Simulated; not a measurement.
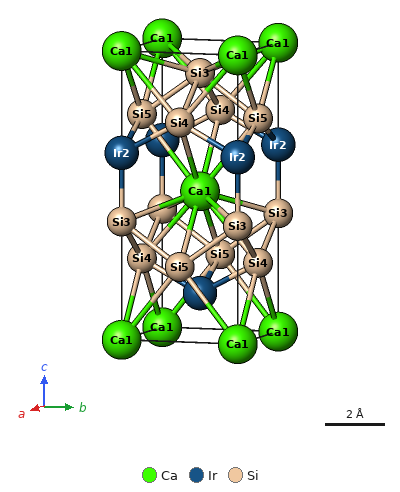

Fig. 1: The structure as given in the input (ball-and-stick view of the cell 2 times as large as that of the calculation, set on its symmetry axes, seen slightly off an axis; atoms are numbered from 1 in the order of the input). An atom can appear more than once, as a periodic image.

CaIrSi3: single-point calculation

The run: single-point calculation of CaIrSi3 (I4mm, 5 atoms in the cell). Method and program: DFT, PBE, plane waves, PAW, no spin polarisation.

The structure derives from a Materials Project entry. Figures and captions count atoms from 1; the log counts them from 0 in places.

Input:
```yaml
crystal:
  lattice:
    - [-2.093694907707, 2.093694907707, 4.947099635895]
    - [2.093694907707, -2.093694907707, 4.947099635895]
    - [2.093694907707, 2.093694907707, -4.947099635895]
  atoms:
    - { symbol: Ca, position: [0.9994472704255, 0.9994472704255, -5.049111997271e-34] }
    - { symbol: Ir, position: [0.6467798721984, 0.6467798721984, 4.228396846966e-35] }
    - { symbol: Si, position: [0.4090696847446, 0.4090696847446, -4.462354756357e-34] }
    - { symbol: Si, position: [0.2594165913158, 0.7594165913158, 0.5] }
    - { symbol: Si, position: [0.7594165913158, 0.2594165913158, 0.5] }
basis:
  ecutwfc: 420
  ecutrho_ratio: 4
kpoints:
  mp_grid: { grid: [8, 8, 8] }
hamiltonian:
  xc: pbe
scf:
  occupations: { method: gaussian, width: 0.05 }
  convergence: { dr2_threshold: 0.0001 }
output:
  forces: true
  stress: true
  write_density: true
  write_potential: true
  elf: true
  volumetric_format: npy
```

Command:
```bash
dft run input.yaml --threads 4 --pin off --max-ram 8192MiB --backend cpu --events-out ev --progress --plain --runs-dir out
```

What the program printed:
```
Warning: scf.convergence.dr2_threshold = 1e-4 eV is looser than this run's default, which is 1e-7 eV or tighter. The error in the forces grows as the threshold's square root, so leave the key out unless less accurate forces are enough
Warning: output.stress: scf.convergence.dr2_threshold = 1e-4 eV is looser than the 5e-10 eV advised for a printed stress (1e-10 eV for each atom of the cell: 5). What an SCF threshold leaves in a stress goes as its square root, and in the free energy as the threshold itself, and one threshold admits the most on a small cell: of the crystals measured, under no hybrid functional and no lock of the moments, on runs that ended without the residual-converged pass, on stresses that held no estimate of that error, the worst erred by over 100 MPa in a component at 1e-7 eV an atom and by under 5 at 1e-10. Set scf.convergence.dr2_threshold to 5e-10 eV or tighter. The threshold is an SCF's pass mark: one that does not reach it within its budget of iterations ends unconverged, or closes short of it on a stop that the run arms, and scf.convergence.dr2_threshold's page says what that costs each kind of run
Engine: dft, aarch64-unknown-linux-gnu
Pseudopotentials: kind: paw
Pseudopotential: Ca, paw, valence charge 10, recommended cutoff 420 eV (normal), Ca.paw
Pseudopotential: Ir, paw, valence charge 17, recommended cutoff 420 eV (normal), Ir.paw
Pseudopotential: Si, paw, valence charge 4, recommended cutoff 420 eV (normal), Si.paw
Functional definition: PBE
  parameter kappa = 0.804
  parameter beta = 0.06672455060314922
  exchange = pbe_x(kappa = kappa, mu = beta*pi^2/3)
  correlation = pbe_c(beta = beta)
Crystal: 5 atoms, lattice volume = 86.744 Å³
Basis set: ecut = 420 eV, 1661 PW (Γ), exchange–correlation on 80×80×80 points (8 copies of the dense FFT grid, shifted against one another)
Bands: 25, of which v1, the nominal top of the filled ones, is band 20 counted from 1 (19 counted from 0)
Symmetry: 8 space group operations
Space group: I4mm (ITA 107), of the structure as read, at distance tolerance 4.4e-5 Å
k-points: 59 of 512 (time reversal used)
Non-local potential: Ca, projectors of the file, l = 0: 3, l = 1: 2, l = 2: 2
Non-local potential: Ir, projectors of the file, l = 0: 3, l = 1: 2, l = 2: 2, l = 3: 1
Non-local potential: Si, projectors of the file, l = 0: 2, l = 1: 2, l = 2: 2
PAW form: soft (Blöchl's): semilocal exchange-correlation on the pseudo side does not see the compensation charge
PAW one-centre angular grid: Ca, 110 points (default); XC on 64 Gauss nodes
PAW one-centre angular grid: Ir, 590 points (default); XC on 64 Gauss nodes
PAW one-centre angular grid: Si, 110 points (default); XC on 64 Gauss nodes
Initial density: superposition of atomic densities (neutral atoms: chi_scale 0, normalization atom), corrected by the library's trained network
Initial wavefunctions: pseudopotential atomic-orbital guess
Functional: x = pbe(κ = 0.804, μ = 0.2195149727645171), c = pbe(β = 0.06672455060314922)
SCF iter   1: F=—  HF=-15662.729066 eV  |F-HF|=—  |Δ(HF+E_count)|=         —  Δρ=3.82e-3  dr2=2.01e-2  ethr=1.77e-3  ⟨swp⟩=7.5  Hψ=7909  notcnv=0
preconditioner: auto → Kerker (q_TF=auto, 2.388 Å⁻¹)  [metal: Δε(μ)=0.032 eV  Ē_g=7.203 eV  σ=0.050 eV  W_gap=0.35  n_scr=14 (ndim 8)  ℏωp=19.1 eV  f_vac=0.000  D(μ)=1.56/eV (n_scr^D=10)]
SCF iter   2: F=—  HF=-15662.727114 eV  |F-HF|=—  |Δ(HF+E_count)|=   1.95e-3  Δρ=2.20e-3  dr2=6.97e-3  ethr=5.14e-5  ⟨swp⟩=1.3  Hψ=1979  notcnv=0  defer=7
SCF iter   3: F=—  HF=-15662.725911 eV  |F-HF|=—  |Δ(HF+E_count)|=   1.20e-3  Δρ=7.60e-4  dr2=1.24e-3  ethr=1.79e-5  ⟨swp⟩=2.4  Hψ=2272  notcnv=0  defer=7
SCF iter   4: F=—  HF=-15662.725691 eV  |F-HF|=—  |Δ(HF+E_count)|=   2.20e-4  Δρ=2.47e-4  dr2=5.53e-5  ethr=3.18e-6  ⟨swp⟩=2.0  Hψ=1865  notcnv=0  defer=10
iter 5 did not close the SCF: its close was put off for the readings that it lacked (scf_convergence_deferred on its scf_iter line)
SCF iter   5: F=-15662.725682 eV  HF=-15662.725690 eV  |F-HF|=8.12e-6  |Δ(HF+E_count)|=   1.24e-6  Δρ=7.19e-5  dr2=1.15e-5  ethr=1.42e-7  ⟨swp⟩=2.2  Hψ=2062  notcnv=0  defer=12
SCF iter   6: F=-15662.725688 eV  HF=-15662.725688 eV  |F-HF|=3.83e-8  |Δ(HF+E_count)|=   1.80e-6  Δρ=1.51e-5  dr2=1.89e-7  ethr=2.95e-8  ⟨swp⟩=11.6  Hψ=11307  notcnv=0
SCF 1 converged in 6 iterations: F = -15662.725688 eV  dr2 = 1.89e-7
  greatest PAW one-centre occupation: 1.000 electrons in one spin orbital (limit 2), on the Ir atom at site 1 (counted from 0), in its partial waves of l = 0
SCF converged after 6 iterations
Free energy (F): -15662.725688 eV
Harris-Foulkes:  -15662.725688 eV  (|F-HF|=3.83e-8)
Internal energy: -15662.723660 eV  (E = F + TS)
E sigma→0 (E₀):  -15662.724674 eV
Entropy (-TS):   -0.002028 eV (-0.406 meV/atom)
Fermi energy:    11.581039 eV
--- Per-component energies (eV) ---
  E_band       = -338.408053
  E_kinetic    = 1028.789171
  E_local      = -2935.021205  (includes V_loc(G=0)·N_el)
  E_nonlocal   = 212.364382
  E_hartree    = 1138.168069
  E_xc         = -574.906521
  E_vxc        = -617.089314  (∫ρ·V_xc dr)
  E_paw        = -11619.677438  (= ΣΔE_a)
  E_vpaw       = -303.782010  (= ΣTr[D̂ρ^β])
  E_aug_tail   = 0.000081  (compensation charges beyond the density's cutoff)
  E_ewald      = -2912.440200
  E_smearing   = -0.002028  (= −TS)
  E_closure    = 0.000000  (closes the sum)
  Σ components = -15662.725688   (vs F -15662.725688, Δ=0.00e0)
--- Forces (eV/Å), atoms counted from 1 ---
  atom   1  Ca    -0.00000000     0.00000000     0.01189281
  atom   2  Ir     0.00000000     0.00000000    -0.01112738
  atom   3  Si    -0.00000000    -0.00000000     0.00001350
  atom   4  Si    -0.00000000    -0.00000000    -0.00039424
  atom   5  Si     0.00000000     0.00000000    -0.00039424
  max |Σ_I F_I| component: 9.54e-6 eV/Å
--- Stress (GPa, compression-positive) ---
        1.538673       0.000000      -0.000000
        0.000000       1.538673       0.000000
       -0.000000       0.000000       1.571949
  P = ⅓ Tr σ = 1.5498 GPa (15.498 kbar)
--- Band table (eV; the first three rows and the last of 59) ---
  k-point 0: bands = ["-80.4073", "-37.3731", "-37.3425", "-37.3425", "-28.8556", "-9.9648", "-9.8834", "-9.8834", "-0.4010", "4.9053", "5.2306", "6.5052", "6.5052", "7.3961", "8.8271", "9.0084", "9.1934", "10.4161", "10.4161", "12.1848", "12.1848", "12.4539", "14.6373", "15.5811", "16.0302"]
  k-point 1: bands = ["-80.4073", "-37.3730", "-37.3429", "-37.3429", "-28.8549", "-9.9628", "-9.8922", "-9.8901", "-0.1435", "4.7368", "4.9606", "6.1868", "6.7150", "7.7022", "8.4514", "8.8518", "9.4244", "10.5131", "10.7875", "11.2606", "11.8181", "13.1962", "14.9726", "15.1243", "16.0134"]
  k-point 2: bands = ["-80.4072", "-37.3727", "-37.3438", "-37.3438", "-28.8533", "-9.9586", "-9.9107", "-9.9062", "0.5923", "3.9665", "4.8690", "5.9192", "7.0937", "7.5761", "8.0257", "8.6559", "9.5442", "9.7452", "10.3589", "10.9049", "12.9567", "14.2327", "14.8494", "15.8338", "15.8755"]
  k-point 58: bands = ["-80.4073", "-37.3732", "-37.3425", "-37.3425", "-28.8554", "-9.9768", "-9.8838", "-9.8838", "0.1741", "3.2523", "5.0283", "6.8839", "6.8839", "6.9848", "8.8831", "9.1270", "9.1270", "10.0367", "11.2619", "13.5923", "13.5923", "14.1551", "14.3072", "15.1805", "15.6022"]
```

File v_z.tsv:
```
# z_ang	v_es[eV]	v_tot[eV]
# format = dft-planar-average/11
# xc	pbe
# density_cutoff_ev	1680
# datasets	Ca=:simpson_from_first_knot:soft	Ir=:simpson_from_first_knot:soft	Si=:simpson_from_first_knot:soft
# lattice	-2.093694908	2.093694908	4.947099636
# lattice	2.093694908	-2.093694908	4.947099636
# lattice	2.093694908	2.093694908	-4.947099636
# sites	5
# site	20	-0.000000000	-0.000000000	9.888730455
# site	77	0.000000000	0.000000000	6.399368941
# site	14	-0.000000000	-0.000000000	4.047416977
# site	14	2.093694908	0.000000000	2.566719449
# site	14	0.000000000	2.093694908	2.566719449
0.000000	-1.210015e0	-1.373956e1
0.144137	-1.088084e0	-1.358808e1
0.288275	-7.288740e-1	-1.314510e1
0.432412	-1.513408e-1	-1.243625e1
0.576549	6.134697e-1	-1.149155e1
0.720687	1.524422e0	-1.035087e1
0.864824	2.530989e0	-9.077387e0
1.008961	3.577893e0	-7.749968e0
1.153099	4.596798e0	-6.454111e0
1.297236	5.490152e0	-5.292127e0
1.441373	6.161975e0	-4.366180e0
1.585511	6.560661e0	-3.746663e0
1.729648	6.693101e0	-3.449010e0
1.873785	6.611126e0	-3.431261e0
2.017923	6.383845e0	-3.619387e0
2.162060	6.078022e0	-3.934861e0
2.306197	5.754984e0	-4.299961e0
2.450335	5.461661e0	-4.644567e0
2.594472	5.229629e0	-4.914628e0
2.738609	5.081334e0	-5.079993e0
2.882747	5.030387e0	-5.134589e0
3.026884	5.081334e0	-5.079993e0
3.171021	5.229629e0	-4.914628e0
3.315159	5.461661e0	-4.644567e0
3.459296	5.754984e0	-4.299961e0
3.603433	6.078022e0	-3.934861e0
3.747571	6.383845e0	-3.619387e0
3.891708	6.611126e0	-3.431261e0
4.035845	6.693101e0	-3.449010e0
4.179983	6.560661e0	-3.746663e0
4.324120	6.161975e0	-4.366180e0
4.468257	5.490152e0	-5.292127e0
4.612395	4.596798e0	-6.454111e0
4.756532	3.577893e0	-7.749968e0
4.900669	2.530989e0	-9.077387e0
5.044807	1.524422e0	-1.035087e1
5.188944	6.134697e-1	-1.149155e1
5.333081	-1.513408e-1	-1.243625e1
5.477219	-7.288740e-1	-1.314510e1
5.621356	-1.088084e0	-1.358808e1
```

Summary:

| quantity | value |
| --- | --- |
| outcome | converged |
| space group (tolerance 0.01 Å) | I4mm (107) |
| electrons treated | 39 |
| free energy | −15662.7257 eV |
| Fermi energy | 11.581 eV |
| pressure | 1.55 GPa |
| largest force (length of the vector) | 0.012 eV/Å |
| hardware | 4 threads of Arm Neoverse V1, 24 GiB of memory available, shared host |
| wall time | 5.2 s (CPU time 20 s) |
| peak memory | 0.44 GiB |

Notes:

Settings chosen away from the usual ones: scf.convergence.dr2_threshold = 0.0001. These settings are looser than, or depart from, a standard set-up, so the numbers are not reference values for this system. The program warns: the SCF threshold is loose for the printed forces; the SCF threshold is looser than advised for the printed stress. Spin–orbit coupling is left out, which matters for Ir.
